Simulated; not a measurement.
**Single-point calculation of TiAl$_{3}$**

System: TiAl$_{3}$ (4 atoms in the cell).
Method: DFT PBEsol, scalar-relativistic, plane waves, PAW, no spin polarisation.

The structure derives from a Materials Project entry. It belongs to a series of runs on one base structure; here: ecut: 460 eV.

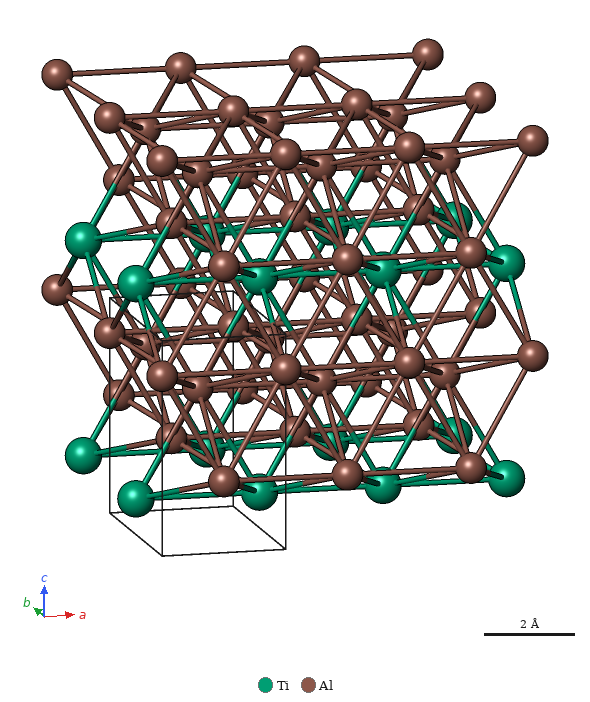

The input geometry (ball-and-stick view of the cell of the calculation, repeated 3 × 2 × 2, seen slightly off an axis). An atom can appear more than once, as a periodic image. Near neighbours in the periodic cell (some may lie outside the picture): Ti has 10 Al at 2.83 to 2.85 Å and 2 Ti at 2.84 Å; Al has 8 Al at 2.81 to 2.86 Å and 4 Ti at 2.83 to 2.85 Å; Al has 10 Al at 2.81 to 2.86 Å and 2 Ti at 2.85 Å.

### The input
```yaml
crystal:
  lattice:
    - [2.839677, 0.0, 0.0]
    - [0.0, 4.681264, 0.0]
    - [0.0, 0.0, 4.900742]
  atoms:
    - { symbol: Ti, position: [0.0, 0.5, 0.165916] }
    - { symbol: Al, position: [0.5, 0.5, 0.667271] }
    - { symbol: Al, position: [0.5, 0.0, 0.330912] }
    - { symbol: Al, position: [0.0, 0.0, 0.8359] }
basis:
  ecutwfc: 460
kpoints:
  mp_grid: { grid: [14, 10, 10] }
hamiltonian:
  xc: pbesol
scf:
  occupations: { method: gaussian, width: 0.1 }
output:
  forces: true
  stress: true
  eigenvalues: true
  write_density: true
  write_potential: true
  elf: true
  volumetric_format: npy
```

Command:
```bash
dft run input.yaml --threads 1 --pin off --max-ram 2560MiB --backend cpu --events-out ev --progress --plain --runs-dir out
```

### Output
```
Engine: dft, x86_64-unknown-linux-gnu
Pseudopotentials: kind: paw
Pseudopotential: Ti, paw, valence charge 12, recommended cutoff 420 eV (normal), Ti.paw
Pseudopotential: Al, paw, valence charge 3, recommended cutoff 420 eV (normal), Al.paw
Functional definition: PBEsol
  exchange = pbesol_x
  correlation = pbesol_c
Crystal: 4 atoms, lattice volume = 65.147 Å³
Basis set: ecut = 460 eV, 1429 PW (Γ), exchange–correlation on 40×72×72 points (8 copies of the dense FFT grid, shifted against one another)
Bands: 15, of which v1, the nominal top of the filled ones, is band 11 counted from 1 (10 counted from 0)
Symmetry: 4 space group operations
Space group: Pmm2 (ITA 25), of the structure as read, at distance tolerance 4.0e-5 Å
k-points: 288 of 1400 (time reversal used)
Non-local potential: Ti, projectors of the file, l = 0: 3, l = 1: 2, l = 2: 3, l = 3: 1
Non-local potential: Al, projectors of the file, l = 0: 2, l = 1: 2, l = 2: 1
PAW form: soft (Blöchl's): semilocal exchange-correlation on the pseudo side does not see the compensation charge
PAW frozen core: Ti, regenerated for the run's functional, and the local potential with it (the file was generated under x = pbe(κ = 0.804, μ = 0.2195149727645171), c = pbe(β = 0.06672455060314922))
PAW frozen core: Al, regenerated for the run's functional, and the local potential with it (the file was generated under x = pbe(κ = 0.804, μ = 0.2195149727645171), c = pbe(β = 0.06672455060314922))
PAW one-centre angular grid: Ti, 590 points (default); XC on 64 Gauss nodes
PAW one-centre angular grid: Al, 110 points (default); XC on 64 Gauss nodes
Initial density: superposition of atomic densities (neutral atoms: chi_scale 0, normalization atom), corrected by the library's trained network
Initial wavefunctions: pseudopotential atomic-orbital guess
Functional: x = pbesol(κ = 0.804, μ = 0.12345679012345678), c = pbesol(β = 0.046)
SCF iter   1: F=—  HF=-4048.516269 eV  |F-HF|=—  |Δ(HF+E_count)|=         —  Δρ=4.11e-3  dr2=1.43e-2  ethr=1.77e-3  ⟨swp⟩=5.7  Hψ=25355  notcnv=0
preconditioner: auto → Kerker (q_TF=auto, 2.259 Å⁻¹)  [metal: Δε(μ)=0.003 eV  Ē_g=5.276 eV  σ=0.100 eV  W_gap=0.02  n_scr=10 (ndim 8)  ℏωp=16.6 eV  f_vac=0.000  D(μ)=2.80/eV (n_scr^D=22)]
SCF iter   2: F=—  HF=-4048.513707 eV  |F-HF|=—  |Δ(HF+E_count)|=   2.56e-3  Δρ=2.06e-3  dr2=4.32e-3  ethr=6.82e-5  ⟨swp⟩=1.0  Hψ=6625  notcnv=0
SCF iter   3: F=—  HF=-4048.512689 eV  |F-HF|=—  |Δ(HF+E_count)|=   1.02e-3  Δρ=3.20e-4  dr2=1.38e-4  ethr=2.06e-5  ⟨swp⟩=2.2  Hψ=5711  notcnv=0
SCF iter   4: F=—  HF=-4048.512656 eV  |F-HF|=—  |Δ(HF+E_count)|=   3.36e-5  Δρ=4.49e-5  dr2=1.23e-6  ethr=6.59e-7  ⟨swp⟩=2.0  Hψ=5794  notcnv=0
SCF iter   5: F=—  HF=-4048.512651 eV  |F-HF|=—  |Δ(HF+E_count)|=   5.06e-6  Δρ=1.13e-5  dr2=7.95e-8  ethr=5.86e-9  ⟨swp⟩=2.1  Hψ=6216  notcnv=0
SCF iter   6: F=-4048.512651 eV  HF=-4048.512651 eV  |F-HF|=3.18e-9  |Δ(HF+E_count)|=   2.40e-8  Δρ=3.12e-6  dr2=4.39e-9  ethr=3.79e-10  ⟨swp⟩=5.4  Hψ=24179  notcnv=0
SCF 1 converged in 6 iterations: F = -4048.512651 eV  dr2 = 4.39e-9
  greatest PAW one-centre occupation: 0.999 electrons in one spin orbital (limit 2), on the Ti atom at site 0 (counted from 0), in its partial waves of l = 0
SCF converged after 6 iterations
Free energy (F): -4048.512651 eV
Harris-Foulkes:  -4048.512651 eV  (|F-HF|=3.18e-9)
Internal energy: -4048.498584 eV  (E = F + TS)
E sigma→0 (E₀):  -4048.505617 eV
Entropy (-TS):   -0.014067 eV (-3.517 meV/atom)
Fermi energy:    9.260543 eV
--- Per-component energies (eV) ---
  E_band       = -157.794301
  E_kinetic    = 341.926033
  E_local      = -1292.361900  (includes V_loc(G=0)·N_el)
  E_nonlocal   = 41.306081
  E_hartree    = 571.516214
  E_xc         = -215.413536
  E_vxc        = -209.627860  (∫ρ·V_xc dr)
  E_paw        = -2387.249037  (= ΣΔE_a)
  E_vpaw       = -182.069965  (= ΣTr[D̂ρ^β])
  E_aug_tail   = 0.000109  (compensation charges beyond the density's cutoff)
  E_ewald      = -1108.419348
  E_core_change = 0.196801  (= ΣΔE_core)
  E_smearing   = -0.014067  (= −TS)
  E_closure    = -0.000000  (closes the sum)
  Σ components = -4048.512651   (vs F -4048.512651, Δ=0.00e0)
--- Forces (eV/Å), atoms counted from 1 ---
  atom   1  Ti     0.00000000     0.00000000    -0.04743468
  atom   2  Al     0.00000000     0.00000000     0.00134660
  atom   3  Al     0.00000000     0.00000000    -0.00127856
  atom   4  Al     0.00000000     0.00000000     0.04734476
  max |Σ_I F_I| component: 2.19e-5 eV/Å
--- Stress (GPa, compression-positive) ---
       -3.779046       0.000000       0.000000
        0.000000      -1.803111       0.000000
        0.000000       0.000000      -1.755036
  P = ⅓ Tr σ = -2.4457 GPa (-24.457 kbar)
--- Band table (eV; the first three rows and the last of 288) ---
  k-point 0: bands = ["-46.9899", "-23.4276", "-23.4190", "-23.0603", "-0.8435", "4.2096", "5.4519", "5.7959", "6.6377", "8.4971", "8.8938", "11.6054", "11.6704", "11.9794", "12.0592"]
  k-point 1: bands = ["-46.9898", "-23.4276", "-23.4192", "-23.0603", "-0.7826", "3.8114", "5.5562", "5.8041", "7.0302", "8.4715", "8.8532", "11.5874", "11.5944", "11.6716", "11.9884"]
  k-point 2: bands = ["-46.9898", "-23.4276", "-23.4198", "-23.0603", "-0.6026", "3.0538", "5.7841", "5.8262", "7.7857", "8.4038", "8.7074", "11.2195", "11.5660", "11.6747", "11.8323"]
  k-point 287: bands = ["-46.9353", "-23.5057", "-23.3765", "-23.3655", "5.4983", "5.5654", "5.7753", "6.0203", "6.5087", "6.5217", "8.4874", "9.0648", "10.3012", "11.3387", "11.6108"]
```

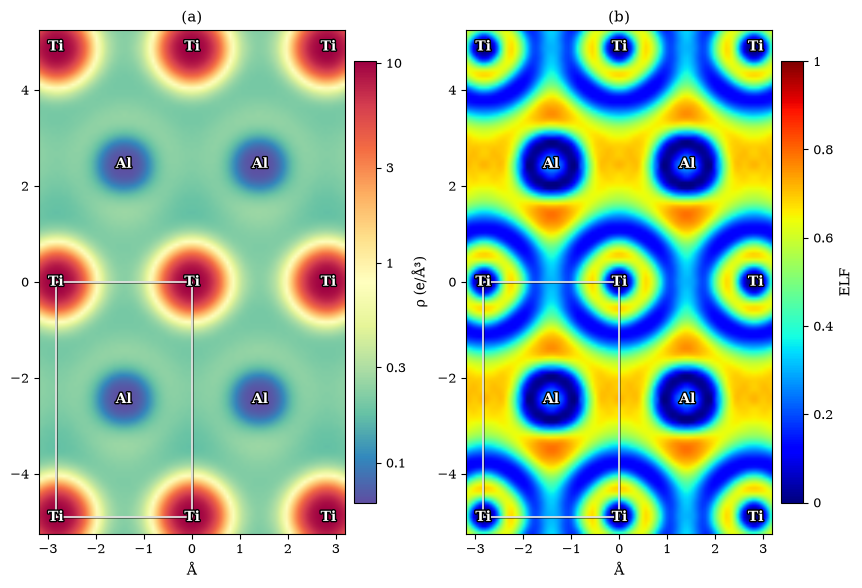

(a) valence pseudo-density; (b) electron localisation function on the (010) plane of the conventional cell. The section cuts through Ti and Al sites. Al–Al (2.84 Å): ρ at the midpoint is about 0.22 e/Å³; the ELF peaks at about 0.70 between the atoms. Ti–Al (2.83 Å): the density is about 0.21 e/Å³ at the midpoint; the ELF is about 0.40 at the midpoint, as expected for nearly free electrons, as in a simple metal. Ti–Ti (2.84 Å): ρ is about 0.23 e/Å³ halfway; the ELF is about 0.30 at the midpoint (no shared electron pair). Al–Al (2.84 Å): the density is about 0.22 e/Å³ at the midpoint; the ELF peaks at about 0.70 between the atoms. Away from the nuclei the density in this plane falls to 0.17 e/Å³ at its lowest. The strong features right at Ti lie inside the PAW spheres (semicore, d or f shells) and say nothing about bonding. The plotted fields are those of the smooth pseudo-waves, so they aren't physical inside the PAW spheres.

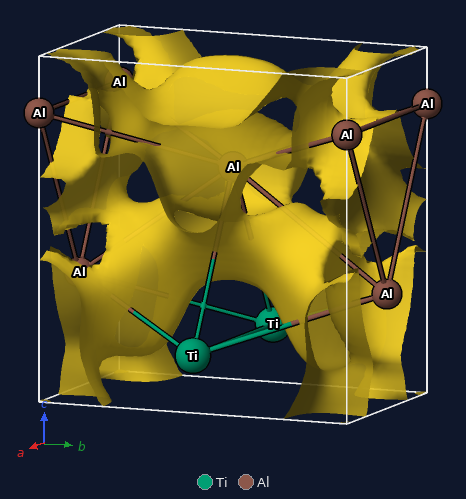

Isosurface of the ELF at 0.55 (yellow), seen slightly off an axis. Only the valence region is drawn (cores and ρ < 0.01 e/Å³ removed). Sticks mark near contacts. The outline is the cell set on symmetry axes. The ELF exceeds this value in one network that runs through the whole crystal, counted in one cell of 4 atoms. Along the contacts the grid gives the following. Al–Al (2.81 Å): the ELF peaks at about 0.60 between the atoms. Ti–Al (2.83 Å): the ELF is about 0.40 at the midpoint, which marks metallic bonding.

### Key numbers

- outcome: converged
- space group (tolerance 0.01 Å): Pmm2 (25)
- electrons treated: 21
- free energy: −4048.5127 eV
- Fermi energy: 9.261 eV
- gap on the k-point mesh: none (metallic)
- pressure: −2.45 GPa
- largest force (length of the vector): 0.047 eV/Å
- hardware: 1 thread of Oxide Virtual Turin-like (Zen 5), 32 GiB of memory available, shared host
- wall time: 32 s
- peak memory: 0.64 GiB
